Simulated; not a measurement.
System: Cu, space group P-3m1 (No. 164).

Starting cell:
```
CELL_PARAMETERS angstrom
2.49470 0.00000 0.00000
-1.24735 2.16047 0.00000
0.00000 0.00000 24.56946
ATOMIC_POSITIONS crystal
Cu 0.00000 0.00000 0.37383
Cu 0.66667 0.33333 0.29000
Cu 0.33333 0.66667 0.45793
Cu 0.00000 0.00000 0.62617
Cu 0.66667 0.33333 0.54207
Cu 0.33333 0.66667 0.71000
```

Displacement pattern for amplitude 1 (x, y, z for each atom, in the order of the cell):
```
atom      x      y     z
 Cu1   0.51   0.51  0.00
 Cu2   0.71   0.71  0.00
 Cu3   0.19   0.19  0.00
 Cu4  -0.51  -0.51  0.00
 Cu5  -0.19  -0.19  0.00
 Cu6  -0.71  -0.71  0.00
```

Method: a normal mode of the cell frozen into a crystal at growing amplitude, by plane-wave density functional theory with PAW datasets, free energies less that of the undisturbed cell; scalar-relativistic. Level: PBEsol, no spin polarisation.

- wave cutoff: 420 eV
- k mesh: 24×24×2
- occupations: Gaussian
- smearing width: 0.15 eV
- k shift: (0, 0, 0) (mesh steps)
- start: relaxed

Describe the result: the energy change and force along the mode against mode amplitude. The mode amplitude takes the values −0.4, −0.2, 0.0, 0.1, 0.3 Å.

The energy rises on both sides of the starting structure, which is therefore a minimum along this path. The energy change is 62.5 meV/cell at mode amplitude −0.4 Å and 28.8 meV/cell at 0.3 Å; the lowest computed point is at mode amplitude 0.0 Å (0.0 meV/cell). The force along the mode falls from 0.3250 eV/Å at mode amplitude −0.4 Å to −0.1815 eV/Å at 0.3 Å, and changes sign near 0.0 Å.

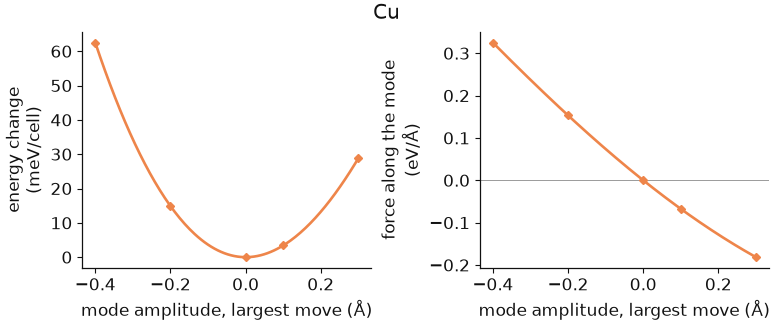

Time and hardware: 5 of the runs behind this (PBEsol single point; inputs of 6 atoms) needed 42 s to 3.3 min of wall time each (median 2.7 min), on 2 threads of Intel Xeon at 2.7 GHz. Launch command: `dft run input.yaml --threads 2 --pin off --max-ram 5120MiB --backend cpu --events-out ev --progress --plain --runs-dir out`. The hosts were shared, so the times are rough. The program was a development build.
